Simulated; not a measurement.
# ZrPbO3: geometry relaxation (part 2 of 2)

ZrPbO3 (Pm-3m, 5 atoms in the cell); DFT PBEsol, scalar-relativistic, plane waves, PAW, no spin polarisation; cutoff 420 eV, 8×8×8 k-mesh, fixed occupations. The structure derives from a Materials Project entry. It belongs to a series of runs on one base structure; here: relaxed at 8 GPa.

Geometry of the input (Å; fractional positions):
```
4.1178  0.0000  0.0000
0.0000  4.1178  0.0000
0.0000  0.0000  4.1178
Zr 0.0000  0.0000  0.0000
Pb 0.5000  0.5000  0.5000
O  0.5000  0.0000  0.0000
O  0.0000  0.0000  0.5000
O  0.0000  0.5000  0.0000
```

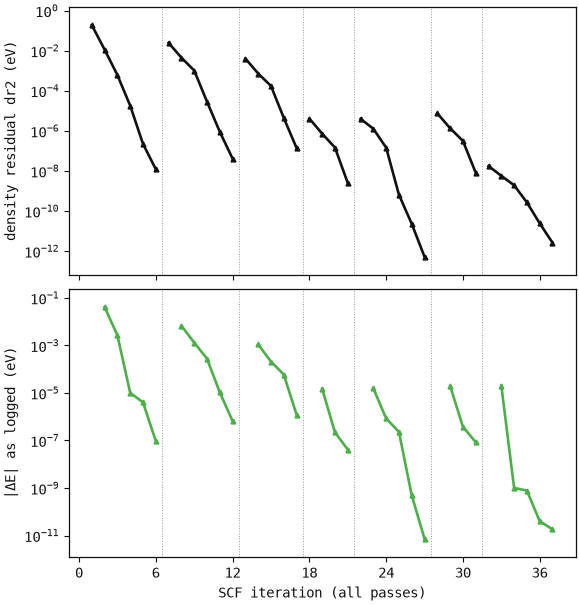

Convergence of the self-consistent field: density residual dr2 and size of the energy change against the SCF iteration. The dotted lines part the SCF passes of the relaxation: geometry steps, rejected trials and re-solves on a re-selected basis. The 7 passes take 4 to 6 iterations each, 37 in all.

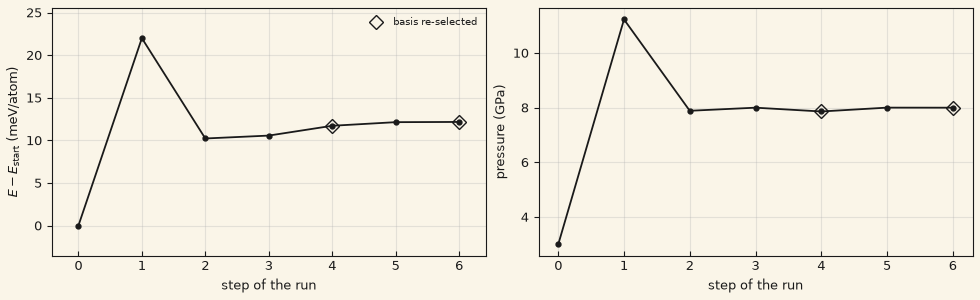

Progress of the relaxation, step by step (the first geometry is step 0 here and step 1 in the log).

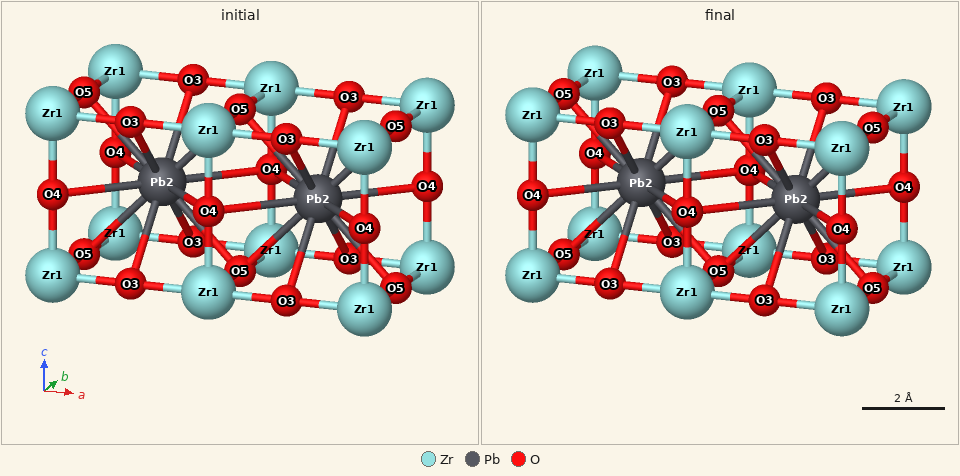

Before (left) and after (right) the relaxation, at one scale (ball-and-stick view of the cell of the calculation, repeated 2 × 1 × 1, seen slightly off an axis). After 4 geometry steps the energy has risen by 12.1 meV per atom. With the target pressure of 8 GPa, the enthalpy E + pV changes by −5.7 meV per atom. All forces vanish by symmetry, so only the cell relaxes. The pressure goes from 3.00 to 8.00 GPa. The atoms keep their places relative to the cell (all moves are under 0.005 Å). The drawn cell changes as follows: a = b = c 4.118 → 4.082 Å (−0.9 %); the volume changes by −2.6 %. Among the contacts that change: Pb2–O3 2.912 → 2.887 Å, Zr1–O3 2.059 → 2.041 Å. The space group stays Pm-3m (No. 221). The energy change given includes the shifts at the re-selections in mid-walk, which come without any move. A last SCF at the same geometry on a re-selected plane-wave basis shifts the energy by +0.0 meV per atom. (Atoms are counted from 1 in the order of the input.)

```
basis re-selected at this cell: Δ(F+E_penalty+E_count) = +1.269e-4 eV, ΔP = -0.002 GPa vs the last step (what re-selecting the basis moved, of the pressure what is left beyond the Pulay correction that the steps carried, after the strain that the cell walked since its last selection, with what the two solves' SCF thresholds leave and, on support functions, any second-order correction that the steps lacked; it is no measure of the basis error at this ecutwfc). This SCF's stress stands 2.85e-3 GPa from its target on what of the cell is left free (relax.cell.stress_tol is 2.00e-2 GPa) and its largest allowed force component is 2.66e-29 eV/Å (relax.f_tol is 1.00e-3 eV/Å): within both
SCF converged after 6 iterations
Free energy (F): -17570.741149 eV
Harris-Foulkes:  -17570.741149 eV  (|F-HF|=7.28e-12)
Internal energy: -17570.741149 eV  (E = F + TS)
E sigma→0 (E₀):  -17570.741149 eV
Fermi energy:    10.317477 eV
--- Per-component energies (eV) ---
  E_band       = -92.276606
  E_kinetic    = 1151.615632
  E_local      = -2420.397152  (includes V_loc(G=0)·N_el)
  E_nonlocal   = 574.158049
  E_hartree    = 863.503532
  E_xc         = -602.476523
  E_vxc        = -609.053729  (∫ρ·V_xc dr)
  E_paw        = -13607.703906  (= ΣΔE_a)
  E_vpaw       = -515.613861  (= ΣTr[D̂ρ^β])
  E_aug_tail   = 0.007391  (compensation charges beyond the density's cutoff)
  E_ewald      = -3529.781872
  E_core_change = 0.333701  (= ΣΔE_core)
  E_smearing   = -0.000000  (= −TS)
  E_closure    = 0.000000  (closes the sum)
  Σ components = -17570.741149   (vs F -17570.741149, Δ=0.00e0)
--- Forces (eV/Å), atoms counted from 1 ---
  atom   1  Zr    -0.00000000    -0.00000000    -0.00000000
  atom   2  Pb     0.00000000     0.00000000     0.00000000
  atom   3  O     -0.00000000    -0.00000000     0.00000000
  atom   4  O      0.00000000    -0.00000000     0.00000000
  atom   5  O     -0.00000000     0.00000000    -0.00000000
  max |Σ_I F_I| component: 3.55e-29 eV/Å
--- Stress (GPa, compression-positive) ---
        7.997152       0.000000      -0.000000
        0.000000       7.997152       0.000000
       -0.000000       0.000000       7.997152
  P = ⅓ Tr σ = 7.9972 GPa (79.972 kbar)
--- Band table (eV; the first three rows and the last of 35) ---
  k-point 0: bands = ["-36.2516", "-14.5691", "-14.5691", "-14.5691", "-6.6578", "-6.2031", "-6.2031", "-5.2986", "-5.2986", "-5.2986", "-5.1525", "-5.1525", "4.1460", "7.5930", "7.5930", "7.5930", "9.1090", "9.1090", "9.1090", "9.9138", "9.9138", "9.9138", "14.0375", "14.0375", "14.0375", "17.0389", "17.0389"]
  k-point 1: bands = ["-36.2509", "-14.6268", "-14.5678", "-14.5678", "-6.5788", "-6.1797", "-6.0903", "-5.3021", "-5.3021", "-5.2982", "-5.1780", "-5.1321", "3.9648", "7.6013", "7.6013", "7.7725", "9.0005", "9.0005", "9.0703", "9.4580", "9.8856", "9.8856", "14.0436", "14.3711", "14.3711", "16.1391", "16.9470"]
  k-point 2: bands = ["-36.2491", "-14.7598", "-14.5645", "-14.5645", "-6.4557", "-6.1179", "-5.7730", "-5.3106", "-5.3106", "-5.2973", "-5.2449", "-5.0430", "3.5968", "7.5409", "7.5933", "7.5933", "8.7950", "8.7950", "8.9796", "9.1881", "9.8580", "9.8580", "14.0585", "14.6654", "15.0780", "15.0780", "16.8114"]
  k-point 34: bands = ["-36.2369", "-14.9098", "-14.9098", "-14.9098", "-5.5861", "-5.5861", "-5.5861", "-5.2608", "-5.2608", "-4.4224", "-4.4224", "-4.4224", "4.3923", "5.3487", "5.3487", "5.3487", "6.1596", "6.1596", "6.6695", "10.1877", "10.1877", "10.1877", "16.1809", "16.1809", "16.1809", "17.8864", "17.8864"]
--- Relaxed structure (5 steps of the walk, 5 accepted, 2 SCFs on fresh bases) ---
  F+E_penalty+E_count = -17570.74114913 eV   max|allowed force component| = 2.655e-29 eV/Å   (the final SCF, on the basis selected at the relaxed cell)
  cell:  # Å, volume = 68.0354 Å³
    - [4.082364140271478, 1.0211441059303156e-33, -1.3240768367662246e-34]
    - [1.0211441059303156e-33, 4.082364140271478, -1.6049416203226965e-35]
    - [-1.3240768367662246e-34, -1.6049416203226965e-35, 4.082364140271478]
  atoms:
    - { symbol: Zr, position: [3.848859703169836e-36, 3.4103820153963653e-37, -2.9231845841686795e-37] }
    - { symbol: Pb, position: [0.5, 0.5, 0.5] }
    - { symbol: O, position: [0.5, -8.769553753421064e-37, -1.7051910075616752e-37] }
    - { symbol: O, position: [5.3104519949413744e-36, 9.743948615798014e-38, 0.5] }
    - { symbol: O, position: [5.5540507104594666e-36, 0.5, -1.7051910073490133e-37] }
```

Trajectory as extended XYZ (Å, eV, eV/Å), 7 frames, from step=1 to step=7
```
5
Lattice="4.1178 0.0000 0.0000 0.0000 4.1178 0.0000 0.0000 0.0000 4.1178" Properties=species:S:1:pos:R:3:forces:R:3 step=1 energy=-17570.80196 pressure_GPa=3.00
Zr    0.0000    0.0000    0.0000    0.0000   0.0000   0.0000
Pb    2.0589    2.0589    2.0589    0.0000   0.0000   0.0000
O     2.0589    0.0000    0.0000    0.0000   0.0000   0.0000
O     0.0000    0.0000    2.0589    0.0000   0.0000   0.0000
O     0.0000    2.0589    0.0000    0.0000   0.0000   0.0000
5
Lattice="4.0628 0.0000 0.0000 0.0000 4.0628 0.0000 0.0000 0.0000 4.0628" Properties=species:S:1:pos:R:3:forces:R:3 step=2 energy=-17570.69201 pressure_GPa=11.23
Zr    0.0000    0.0000    0.0000    0.0000   0.0000   0.0000
Pb    2.0314    2.0314    2.0314    0.0000   0.0000   0.0000
O     2.0314    0.0000    0.0000    0.0000   0.0000   0.0000
O     0.0000    0.0000    2.0314    0.0000   0.0000   0.0000
O     0.0000    2.0314    0.0000    0.0000   0.0000   0.0000
5
Lattice="4.0840 0.0000 0.0000 0.0000 4.0840 0.0000 0.0000 0.0000 4.0840" Properties=species:S:1:pos:R:3:forces:R:3 step=3 energy=-17570.75085 pressure_GPa=7.88
Zr    0.0000    0.0000    0.0000    0.0000   0.0000   0.0000
Pb    2.0420    2.0420    2.0420    0.0000   0.0000   0.0000
O     2.0420    0.0000    0.0000    0.0000   0.0000   0.0000
O     0.0000    0.0000    2.0420    0.0000   0.0000   0.0000
O     0.0000    2.0420    0.0000    0.0000   0.0000   0.0000
5
Lattice="4.0833 0.0000 0.0000 0.0000 4.0833 0.0000 0.0000 0.0000 4.0833" Properties=species:S:1:pos:R:3:forces:R:3 step=4 energy=-17570.74915 pressure_GPa=8.00
Zr    0.0000    0.0000    0.0000    0.0000   0.0000   0.0000
Pb    2.0416    2.0416    2.0416    0.0000   0.0000   0.0000
O     2.0416    0.0000    0.0000    0.0000   0.0000   0.0000
O     0.0000    0.0000    2.0416    0.0000   0.0000   0.0000
O     0.0000    2.0416    0.0000    0.0000   0.0000   0.0000
5
Lattice="4.0833 0.0000 0.0000 0.0000 4.0833 0.0000 0.0000 0.0000 4.0833" Properties=species:S:1:pos:R:3:forces:R:3 step=5 energy=-17570.74340 pressure_GPa=7.86
Zr    0.0000    0.0000    0.0000    0.0000   0.0000   0.0000
Pb    2.0416    2.0416    2.0416    0.0000   0.0000   0.0000
O     2.0416    0.0000    0.0000    0.0000   0.0000   0.0000
O     0.0000    0.0000    2.0416    0.0000   0.0000   0.0000
O     0.0000    2.0416    0.0000    0.0000   0.0000   0.0000
5
Lattice="4.0824 0.0000 0.0000 0.0000 4.0824 0.0000 0.0000 0.0000 4.0824" Properties=species:S:1:pos:R:3:forces:R:3 step=6 energy=-17570.74128 pressure_GPa=8.00
Zr    0.0000    0.0000    0.0000    0.0000   0.0000   0.0000
Pb    2.0412    2.0412    2.0412    0.0000   0.0000   0.0000
O     2.0412    0.0000    0.0000    0.0000   0.0000   0.0000
O     0.0000    0.0000    2.0412    0.0000   0.0000   0.0000
O     0.0000    2.0412    0.0000    0.0000   0.0000   0.0000
5
Lattice="4.0824 0.0000 0.0000 0.0000 4.0824 0.0000 0.0000 0.0000 4.0824" Properties=species:S:1:pos:R:3:forces:R:3 step=7 energy=-17570.74115 pressure_GPa=8.00
Zr    0.0000    0.0000    0.0000    0.0000   0.0000   0.0000
Pb    2.0412    2.0412    2.0412    0.0000   0.0000   0.0000
O     2.0412    0.0000    0.0000    0.0000   0.0000   0.0000
O     0.0000    0.0000    2.0412    0.0000   0.0000   0.0000
O     0.0000    2.0412    0.0000    0.0000   0.0000   0.0000
```

Summary

| quantity | value |
| --- | --- |
| outcome | converged |
| space group (tolerance 0.01 Å) | Pm-3m (221) |
| electrons treated | 44 |
| free energy | −17570.7411 eV |
| Fermi energy | 10.317 eV |
| gap on the k-point mesh | 2.37 eV |
| pressure | 8.00 GPa |
| final volume | 68.04 Å³ |
| largest force (length of the vector) at the end | under 0.001 eV/Å |
| final cell | a = 4.082 Å, b = 4.082 Å, c = 4.082 Å, α = 90.00°, β = 90.00°, γ = 90.00° |
| wall time | 61 s |
| peak memory | 0.45 GiB |

Notes

Spin–orbit coupling is left out, which matters for Pb. The cell was relaxed to the target pressure of the input; what is minimised is then the enthalpy E + pV.

Hardware used: one thread of AMD EPYC 7571. The host was shared with other jobs. The program was a development build.
